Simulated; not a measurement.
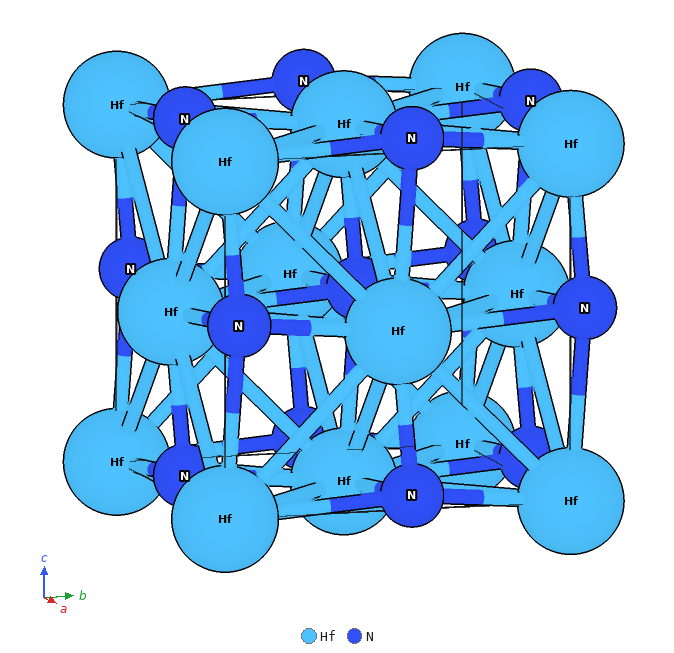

Structure drawing (ball-and-stick), viewed slightly off an axis. The lines enclose the drawn cell (a repeat of the simulation cell); boundary atoms appear with their images.

HfN, a = 4.52 Å, b = 4.52 Å, c = 4.52 Å, α = 90.00°, β = 90.00°, γ = 90.00°.

Method used: unnamed code, DFT PBEsol, scalar-relativistic, plane waves, PAW. It ran with 420 eV cutoff, k-points about 0.13 Å⁻¹ apart, Gaussian smearing of 0.15 eV, no spin polarisation.

Does it come out as a metal, or with a gap?

Answer. A metal: bands cross the Fermi level.

How far is the cell from zero pressure?

Answer. The computed pressure is 7.0 GPa (compressed: it would expand). The stress isn't hydrostatic: its largest component is 12.2 GPa in size.

The structure comes from a structure as deposited in the Crystallography Open Database. The cell was then strained or its atoms displaced on purpose. It went into a calculation with the program.

At this level of theory the cell isn't at rest (compressed, at 7 GPa and force components up to 2.3 eV/Å), so its distances can differ from those at equilibrium, the more so the softer the solid.

Time and hardware: the PBEsol single point behind this (2 atoms in its input) took 44 s (wall time) on one thread of Intel Xeon 6975P-C (Granite Rapids), with a peak memory of 1 GiB. Command: `dft run input.yaml --threads 1 --pin off --max-ram 2560MiB --backend cpu --events-out ev --progress --plain --runs-dir out`. The host was shared, and the program was a development build.
